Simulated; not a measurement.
**Nudged elastic band, with input and output: LiSn8S8 (charge +1) (part 1 of 3)**

System: LiSn8S8 (defect cell, 17 atoms in the cell, total charge +1).
Method: DFT PBE, scalar-relativistic, plane waves, PAW, no spin polarisation.

The structure derives from a Materials Project entry. It belongs to a series of runs on one base structure; here: climbing-image band for the jump of Li by 2.27 A. Figures and captions count atoms from 1; the log counts them from 0 in places.

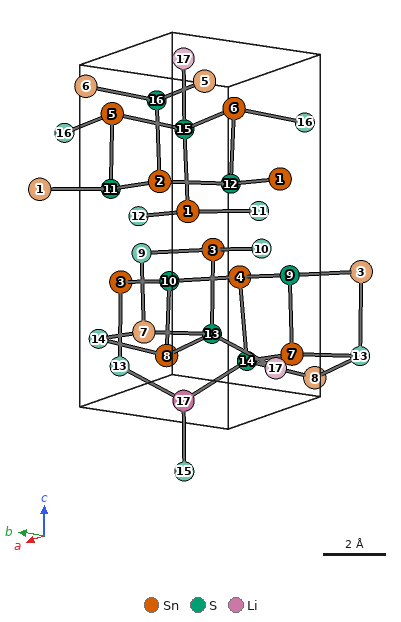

Fig. 1: The starting structure (ball-and-stick view of the cell of the calculation, seen at an oblique angle; neighbours outside the cell are drawn fainter; atoms are numbered from 1 in the order of the input).

Input file
```yaml
crystal:
  lattice:
    - [0.0, 4.0222570507, -4.4565669463]
    - [0.0, 4.0222570507, 4.4565669463]
    - [11.4474430525, 0.0, 0.0]
  atoms:
    - { symbol: Sn, position: [0.9441354133, 0.3058788419, 0.6112768929] }
    - { symbol: Sn, position: [0.4381946545, 0.8117961825, 0.6182811563] }
    - { symbol: Sn, position: [0.054529866, 0.689821324, 0.3905407557] }
    - { symbol: Sn, position: [0.5601983387, 0.1955342185, 0.3905299214] }
    - { symbol: Sn, position: [0.934180142, 0.8224494947, 0.8626984616] }
    - { symbol: Sn, position: [0.4275448707, 0.3158505652, 0.8626637565] }
    - { symbol: Sn, position: [0.156726672, 0.0932713765, 0.1332749909] }
    - { symbol: Sn, position: [0.5634708078, 0.686639906, 0.1292274611] }
    - { symbol: S, position: [0.1153428264, 0.1346820832, 0.3573956005] }
    - { symbol: S, position: [0.6117772902, 0.6382609735, 0.3546226686] }
    - { symbol: S, position: [0.8873001777, 0.8617277409, 0.6358836757] }
    - { symbol: S, position: [0.3882705156, 0.3626821767, 0.6358551794] }
    - { symbol: S, position: [0.1257514347, 0.6533015047, 0.1531450808] }
    - { symbol: S, position: [0.5966800712, 0.1243967365, 0.15314435] }
    - { symbol: S, position: [0.8808739006, 0.3691029252, 0.841134266] }
    - { symbol: S, position: [0.3858539811, 0.8641263562, 0.84685565] }
    - { symbol: Li, position: [0.866956669, 0.3831439597, 0.0455822715] }
total_charge: 1
basis:
  ecutwfc: 420
  xc_grid: 2
kpoints:
  mp_grid: { grid: [3, 3, 2], shift: [0.0, 0.0, 0.5] }
hamiltonian:
  xc: pbe
scf:
  occupations: { method: gaussian, width: 0.02 }
output:
  forces: true
neb:
  images: 5
  f_tol: 0.05
  max_iterations: 70
  order_check: false
  final_atoms:
    - { symbol: Sn, position: [0.9398016613, 0.3044657815, 0.6094700786] }
    - { symbol: Sn, position: [0.445470134, 0.810178676, 0.6094592443] }
    - { symbol: Sn, position: [0.0618053455, 0.6882038175, 0.3817188437] }
    - { symbol: Sn, position: [0.5558645867, 0.1941211581, 0.3887231071] }
    - { symbol: Sn, position: [0.9365291922, 0.813360094, 0.8707725389] }
    - { symbol: Sn, position: [0.343273328, 0.4067286235, 0.8667250091] }
    - { symbol: Sn, position: [0.0724551293, 0.1841494348, 0.1373362435] }
    - { symbol: Sn, position: [0.565819858, 0.6775505053, 0.1373015384] }
    - { symbol: S, position: [0.1117294844, 0.1373178233, 0.3641448206] }
    - { symbol: S, position: [0.6126998223, 0.6382722591, 0.3641163243] }
    - { symbol: S, position: [0.8882227098, 0.8617390265, 0.6453773314] }
    - { symbol: S, position: [0.3846571736, 0.3653179168, 0.6426043995] }
    - { symbol: S, position: [0.1141460189, 0.6358736438, 0.15314435] }
    - { symbol: S, position: [0.6191260994, 0.1308970748, 0.158865734] }
    - { symbol: S, position: [0.9033199288, 0.3756032635, 0.84685565] }
    - { symbol: S, position: [0.3742485653, 0.8466984953, 0.8468549192] }
    - { symbol: Li, position: [0.633043331, 0.1168560403, -0.0455822715] }
```

Launch command:
```bash
dft run input.yaml --threads 4 --pin off --max-ram 10240MiB --backend cpu --events-out ev --progress --plain --runs-dir out
```

What the program printed
```
Warning: neb: disabling space-group detection — the band's intermediate images generally break the endpoint symmetry, so no spatial operation reduces the k-mesh or symmetrises the density, except that a semilocal band can use its path's symmetry ahead of convergence; time reversal is kept, so that k and −k are solved as one point where they differ and the mesh holds both, and exact exchange and, on two spinor components, a DFT+U term hold to it where the run has them: on two components no moment then forms, and a state that bears one, which a typed moment (crystal.atoms[].spin; refused beside efield: under a hybrid functional) reaches, can lie lower, under hf by electronvolts; crystal.symmetry.detect: false (a key that needs symmetry detection or time reversal refuses this as the deck is read) with time_reversal: false beside it drops time reversal too
Engine: dft, aarch64-unknown-linux-gnu
Pseudopotentials: kind: paw
Pseudopotential: Sn, paw, valence charge 14, recommended cutoff 420 eV (normal), Sn.paw
Pseudopotential: S, paw, valence charge 6, recommended cutoff 420 eV (normal), S.paw
Pseudopotential: Li, paw, valence charge 3, recommended cutoff 420 eV (normal), Li.paw
Functional definition: PBE
  parameter kappa = 0.804
  parameter beta = 0.06672455060314922
  exchange = pbe_x(kappa = kappa, mu = beta*pi^2/3)
  correlation = pbe_c(beta = beta)
parallel-image band execution: 4 concurrent image workers
NEB image 0
Crystal: 17 atoms, lattice volume = 410.401 Å³
Basis set: ecut = 420 eV, 7997 PW (Γ), exchange–correlation on 90×90×160 points (8 copies of the dense FFT grid, shifted against one another)
Bands: 98, of which v1, the nominal top of the filled ones, is band 81 counted from 1 (80 counted from 0)
Symmetry: 1 space group operations
k-points: 9 of 18 (time reversal used)
Non-local potential: Sn, projectors of the file, l = 0: 2, l = 1: 2, l = 2: 2, l = 3: 2
Non-local potential: S, projectors of the file, l = 0: 2, l = 1: 2, l = 2: 2
Non-local potential: Li, projectors of the file, l = 0: 3, l = 1: 2, l = 2: 1
PAW form: soft (Blöchl's): semilocal exchange-correlation on the pseudo side does not see the compensation charge
PAW one-centre angular grid: Sn, 590 points (default); XC on 64 Gauss nodes
PAW one-centre angular grid: S, 110 points (default); XC on 64 Gauss nodes
PAW one-centre angular grid: Li, 110 points (default); XC on 64 Gauss nodes
Initial density: superposition of atomic densities (neutral atoms scaled as one to the charged cell's electrons: chi_scale 0, normalization atom), corrected by the library's trained network
Initial wavefunctions: pseudopotential atomic-orbital guess
Functional: x = pbe(κ = 0.804, μ = 0.2195149727645171), c = pbe(β = 0.06672455060314922)
SCF iter   1: F=—  HF=-55631.621986 eV  |F-HF|=—  |Δ(HF+E_count)|=         —  Δρ=1.15e-2  dr2=6.27e-1  ethr=1.77e-3  ⟨swp⟩=6.9  Hψ=3612  notcnv=0  defer=15
preconditioner: auto → Resta (q_TF=auto, 2.337 Å⁻¹)  ε∞=3.0  [insulator: Δε(μ)=1.080 eV  Ē_g=16.499 eV  σ=0.020 eV  W_gap=1.00  n_scr=88 (ndim 8)  ℏωp=23.2 eV  f_vac=0.000  D(μ)=0.00/eV (n_scr^D=0)  ε∞_Penn≈3.0]
SCF iter   2: F=—  HF=-55631.368225 eV  |F-HF|=—  |Δ(HF+E_count)|=   2.54e-1  Δρ=3.49e-3  dr2=6.59e-2  ethr=3.87e-4  ⟨swp⟩=3.0  Hψ=1831  notcnv=0  defer=106
SCF iter   3: F=—  HF=-55631.335447 eV  |F-HF|=—  |Δ(HF+E_count)|=   3.28e-2  Δρ=1.11e-3  dr2=9.80e-3  ethr=4.07e-5  ⟨swp⟩=3.0  Hψ=1543  notcnv=0  defer=106
SCF iter   4: F=—  HF=-55631.331499 eV  |F-HF|=—  |Δ(HF+E_count)|=   3.95e-3  Δρ=4.27e-4  dr2=4.43e-3  ethr=6.05e-6  ⟨swp⟩=3.0  Hψ=1543  notcnv=0  defer=106
SCF iter   5: F=—  HF=-55631.330946 eV  |F-HF|=—  |Δ(HF+E_count)|=   5.53e-4  Δρ=1.76e-4  dr2=1.65e-4  ethr=2.74e-6  ⟨swp⟩=2.0  Hψ=973  notcnv=0  defer=106
SCF iter   6: F=—  HF=-55631.330988 eV  |F-HF|=—  |Δ(HF+E_count)|=   4.20e-5  Δρ=6.44e-5  dr2=1.57e-5  ethr=1.02e-7  ⟨swp⟩=2.0  Hψ=1044  notcnv=0  defer=106
SCF iter   7: F=—  HF=-55631.330896 eV  |F-HF|=—  |Δ(HF+E_count)|=   9.25e-5  Δρ=1.31e-5  dr2=9.25e-7  ethr=9.67e-9  ⟨swp⟩=2.0  Hψ=1611  notcnv=0  defer=106
SCF iter   8: F=—  HF=-55631.330896 eV  |F-HF|=—  |Δ(HF+E_count)|=   6.97e-7  Δρ=4.86e-6  dr2=1.17e-7  ethr=6.17e-11  ⟨swp⟩=5.0  Hψ=3374  notcnv=0
SCF iter   9: F=-55631.330896 eV  HF=-55631.330896 eV  |F-HF|=3.23e-9  |Δ(HF+E_count)|=   1.20e-7  Δρ=1.19e-6  dr2=1.19e-8  ethr=6.17e-11  ⟨swp⟩=4.7  Hψ=2686  notcnv=0
SCF 1 converged in 9 iterations: F = -55631.330896 eV  dr2 = 1.19e-8
  greatest PAW one-centre occupation: 1.000 electrons in one spin orbital (limit 2), on the Li atom at site 16 (counted from 0), in its partial waves of l = 0
NSCF: frozen V_eff on 9 k-points
NEB image 6
SCF iter   1: F=—  HF=-55631.621921 eV  |F-HF|=—  |Δ(HF+E_count)|=         —  Δρ=1.15e-2  dr2=6.27e-1  ethr=1.77e-3  ⟨swp⟩=6.9  Hψ=3613  notcnv=0  defer=14
SCF iter   2: F=—  HF=-55631.368119 eV  |F-HF|=—  |Δ(HF+E_count)|=   2.54e-1  Δρ=3.49e-3  dr2=6.59e-2  ethr=3.87e-4  ⟨swp⟩=3.0  Hψ=1831  notcnv=0  defer=106
SCF iter   3: F=—  HF=-55631.335353 eV  |F-HF|=—  |Δ(HF+E_count)|=   3.28e-2  Δρ=1.11e-3  dr2=9.81e-3  ethr=4.07e-5  ⟨swp⟩=3.0  Hψ=1543  notcnv=0  defer=106
SCF iter   4: F=—  HF=-55631.331405 eV  |F-HF|=—  |Δ(HF+E_count)|=   3.95e-3  Δρ=4.28e-4  dr2=4.45e-3  ethr=6.06e-6  ⟨swp⟩=3.0  Hψ=1543  notcnv=0  defer=106
SCF iter   5: F=—  HF=-55631.330847 eV  |F-HF|=—  |Δ(HF+E_count)|=   5.58e-4  Δρ=1.76e-4  dr2=1.65e-4  ethr=2.74e-6  ⟨swp⟩=2.0  Hψ=973  notcnv=0  defer=106
SCF iter   6: F=—  HF=-55631.330889 eV  |F-HF|=—  |Δ(HF+E_count)|=   4.15e-5  Δρ=6.44e-5  dr2=1.57e-5  ethr=1.02e-7  ⟨swp⟩=2.0  Hψ=1044  notcnv=0  defer=106
SCF iter   7: F=—  HF=-55631.330896 eV  |F-HF|=—  |Δ(HF+E_count)|=   7.04e-6  Δρ=1.31e-5  dr2=9.27e-7  ethr=9.67e-9  ⟨swp⟩=2.0  Hψ=1611  notcnv=0  defer=106
SCF iter   8: F=—  HF=-55631.330896 eV  |F-HF|=—  |Δ(HF+E_count)|=   6.96e-7  Δρ=4.86e-6  dr2=1.15e-7  ethr=6.17e-11  ⟨swp⟩=5.0  Hψ=3372  notcnv=0
SCF iter   9: F=-55631.330896 eV  HF=-55631.330896 eV  |F-HF|=1.19e-9  |Δ(HF+E_count)|=   1.20e-7  Δρ=1.16e-6  dr2=9.46e-9  ethr=6.17e-11  ⟨swp⟩=4.4  Hψ=2688  notcnv=0
SCF 2 converged in 9 iterations: F = -55631.330896 eV  dr2 = 9.46e-9
[... from here on the iterations of each SCF are left out, up to the last one ...]
NSCF: frozen V_eff on 9 k-points
NEB end point (image 0): max|allowed force component| = 1.561e-2 eV/Å (the criterion of neb.relax_end_points is 1.000e-2)
NEB end point (image 6): max|allowed force component| = 1.560e-2 eV/Å (the criterion of neb.relax_end_points is 1.000e-2)
NEB image 1
preconditioner: auto → Resta (q_TF=auto, 2.337 Å⁻¹)  ε∞=3.0  [insulator: Δε(μ)=1.039 eV  Ē_g=16.469 eV  σ=0.020 eV  W_gap=1.00  n_scr=88 (ndim 8)  ℏωp=23.2 eV  f_vac=0.000  D(μ)=0.00/eV (n_scr^D=0)  ε∞_Penn≈3.0]
SCF 3 converged in 9 iterations: F = -55631.146994 eV  dr2 = 4.05e-8
NEB image 2
preconditioner: auto → Resta (q_TF=auto, 2.337 Å⁻¹)  ε∞=3.0  [insulator: Δε(μ)=1.002 eV  Ē_g=16.447 eV  σ=0.020 eV  W_gap=1.00  n_scr=88 (ndim 8)  ℏωp=23.2 eV  f_vac=0.000  D(μ)=0.00/eV (n_scr^D=0)  ε∞_Penn≈3.0]
SCF 4 converged in 8 iterations: F = -55630.823037 eV  dr2 = 1.39e-8
NEB image 3
preconditioner: auto → Resta (q_TF=auto, 2.337 Å⁻¹)  ε∞=3.0  [insulator: Δε(μ)=0.988 eV  Ē_g=16.439 eV  σ=0.020 eV  W_gap=1.00  n_scr=88 (ndim 8)  ℏωp=23.2 eV  f_vac=0.000  D(μ)=0.00/eV (n_scr^D=0)  ε∞_Penn≈3.0]
SCF 5 converged in 8 iterations: F = -55630.665917 eV  dr2 = 1.32e-8
NEB image 4
SCF 6 converged in 8 iterations: F = -55630.823037 eV  dr2 = 1.39e-8
NEB image 5
SCF 7 converged in 9 iterations: F = -55631.146994 eV  dr2 = 3.32e-8
NEB iter   1: max|band force component| = 1.036e0 eV/Å  barrier→ = 0.6650 eV  barrier← = 0.6650 eV  Δτ_max = 0.2000 Å  (60 SCF iters)
NEB image 1
Initial density: handed on by an earlier stage of this run
Initial wavefunctions: those handed on with the density
preconditioner: auto → Resta (q_TF=auto, 2.337 Å⁻¹)  ε∞=3.0  [insulator: Δε(μ)=1.043 eV  Ē_g=16.215 eV  σ=0.020 eV  W_gap=1.00  n_scr=88 (ndim 8)  ℏωp=23.2 eV  f_vac=0.000  D(μ)=0.00/eV (n_scr^D=0)  ε∞_Penn≈3.0]
SCF 8 converged in 9 iterations: F = -55631.182933 eV  dr2 = 7.63e-9
NEB image 2
preconditioner: auto → Resta (q_TF=auto, 2.337 Å⁻¹)  ε∞=3.0  [insulator: Δε(μ)=0.987 eV  Ē_g=16.201 eV  σ=0.020 eV  W_gap=1.00  n_scr=88 (ndim 8)  ℏωp=23.2 eV  f_vac=0.000  D(μ)=0.00/eV (n_scr^D=0)  ε∞_Penn≈3.0]
SCF 9 converged in 9 iterations: F = -55630.988272 eV  dr2 = 9.35e-9
NEB image 3
preconditioner: auto → Resta (q_TF=auto, 2.337 Å⁻¹)  ε∞=3.1  [insulator: Δε(μ)=0.958 eV  Ē_g=16.190 eV  σ=0.020 eV  W_gap=1.00  n_scr=88 (ndim 8)  ℏωp=23.2 eV  f_vac=0.000  D(μ)=0.00/eV (n_scr^D=0)  ε∞_Penn≈3.1]
SCF 10 converged in 8 iterations: F = -55630.887316 eV  dr2 = 9.24e-9
NEB image 4
SCF 11 converged in 9 iterations: F = -55630.988272 eV  dr2 = 9.41e-9
NEB image 5
SCF 12 converged in 9 iterations: F = -55631.182933 eV  dr2 = 7.60e-9
NEB iter   2: max|band force component| = 5.916e-1 eV/Å  barrier→ = 0.4436 eV  barrier← = 0.4436 eV  Δτ_max = 0.1501 Å  (44 SCF iters)
[... from here on the SCF iterations and repeated set-up lines of each step are left out, up to the last step ...]
NEB image 1
SCF 13 converged in 8 iterations: F = -55631.255939 eV  dr2 = 5.45e-8
NEB image 2
SCF 14 converged in 9 iterations: F = -55631.082083 eV  dr2 = 4.27e-9
NEB image 3
SCF 15 converged in 8 iterations: F = -55631.023219 eV  dr2 = 4.69e-8
NEB image 4
SCF 16 converged in 9 iterations: F = -55631.082083 eV  dr2 = 4.29e-9
NEB image 5
SCF 17 converged in 8 iterations: F = -55631.255939 eV  dr2 = 5.43e-8
NEB iter   3: max|band force component| = 2.115e-1 eV/Å  barrier→ = 0.3077 eV  barrier← = 0.3077 eV  CI = image 3  Δτ_max = 0.1798 Å  (42 SCF iters)
NEB image 1
SCF 18 converged in 9 iterations: F = -55631.223132 eV  dr2 = 3.06e-9
NEB image 2
SCF 19 converged in 9 iterations: F = -55631.068502 eV  dr2 = 8.32e-9
NEB image 3
SCF 20 converged in 8 iterations: F = -55630.997701 eV  dr2 = 8.86e-8
NEB image 4
SCF 21 converged in 9 iterations: F = -55631.068502 eV  dr2 = 8.31e-9
NEB image 5
SCF 22 converged in 9 iterations: F = -55631.223132 eV  dr2 = 3.00e-9
NEB iter   4: max|band force component| = 4.361e-1 eV/Å  barrier→ = 0.3332 eV  barrier← = 0.3332 eV  CI = image 3  Δτ_max = 0.0902 Å  (44 SCF iters)
NEB image 1
SCF 23 converged in 8 iterations: F = -55631.242228 eV  dr2 = 2.41e-8
NEB image 2
SCF 24 converged in 8 iterations: F = -55631.125762 eV  dr2 = 2.20e-8
NEB image 3
SCF 25 converged in 8 iterations: F = -55631.087762 eV  dr2 = 2.02e-8
NEB image 4
SCF 26 converged in 8 iterations: F = -55631.125762 eV  dr2 = 2.13e-8
NEB image 5
SCF 27 converged in 8 iterations: F = -55631.242228 eV  dr2 = 2.36e-8
NEB iter   5: max|band force component| = 2.987e-1 eV/Å  barrier→ = 0.2431 eV  barrier← = 0.2431 eV  CI = image 3  Δτ_max = 0.0495 Å  (40 SCF iters)
NEB image 1
SCF 28 converged in 7 iterations: F = -55631.248941 eV  dr2 = 3.37e-8
NEB image 2
SCF 29 converged in 7 iterations: F = -55631.148087 eV  dr2 = 7.07e-8
NEB image 3
SCF 30 converged in 7 iterations: F = -55631.101631 eV  dr2 = 6.44e-8
NEB image 4
SCF 31 converged in 7 iterations: F = -55631.148087 eV  dr2 = 7.42e-8
NEB image 5
SCF 32 converged in 7 iterations: F = -55631.248941 eV  dr2 = 3.36e-8
NEB iter   6: max|band force component| = 2.061e-1 eV/Å  barrier→ = 0.2293 eV  barrier← = 0.2293 eV  CI = image 3  Δτ_max = 0.0287 Å  (35 SCF iters)
NEB image 1
SCF 33 converged in 7 iterations: F = -55631.249359 eV  dr2 = 2.13e-8
```

Timing: the PBE path search behind this (17 atoms in its input) needed 20 min of wall time on 4 threads of Arm Neoverse V1, with a peak memory of 2.6 GiB. The host was shared, so the time is rough. The program was a development build.
